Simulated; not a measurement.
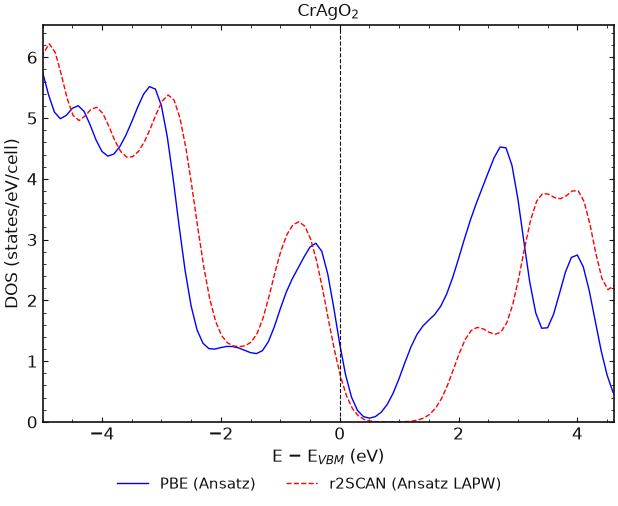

Total densities of states of CrAgO2, space group R-3m (No. 166), 4 atoms in the primitive cell (a = 2.985 Å, c = 18.510 Å (hexagonal axes)), by two methods on the same cell. The DOS curves are built from the levels of the k mesh with Gaussians 0.55 eV wide, which also blur the band edges; ripples of that width can come from the mesh. Each is counted from its own valence-band top.

Q: How do the methods compare?

A: PBE gives a gap of 0.62 eV and r2SCAN (LAPW) gives a gap of 1.46 eV.

Settings. PBE: built-in PAW, collinear spin, ferromagnetic start, no spin-orbit coupling, 10×10×10 k mesh, 420 eV cutoff, Fermi-Dirac smearing of 0.05 eV. r2SCAN (LAPW): all-electron LAPW, collinear spin, ferromagnetic start, no spin-orbit coupling, 10×10×10 k mesh, Fermi-Dirac smearing of 0.05 eV.

Gaps are the smallest over all k points computed. The two runs differ in basis as well. The cell is at 4 GPa in PBE and 0 GPa in r2SCAN (LAPW). The run ends ferromagnetic, with 3.00 μB a cell. A cell with one magnetic atom can't hold antiferromagnetic order, which such compounds often take. LDA, GGA and most meta-GGA functionals understate gaps.

Wall time of the runs with 4 atoms in the input: PBE single point, 20 s on one thread of Intel Xeon at 2.3 GHz; r2SCAN band structure, 84 s on 4 threads of Intel Xeon at 2.7 GHz. Each time covers all that its run computed. The hosts were shared, so the times are rough. The program was a development build.
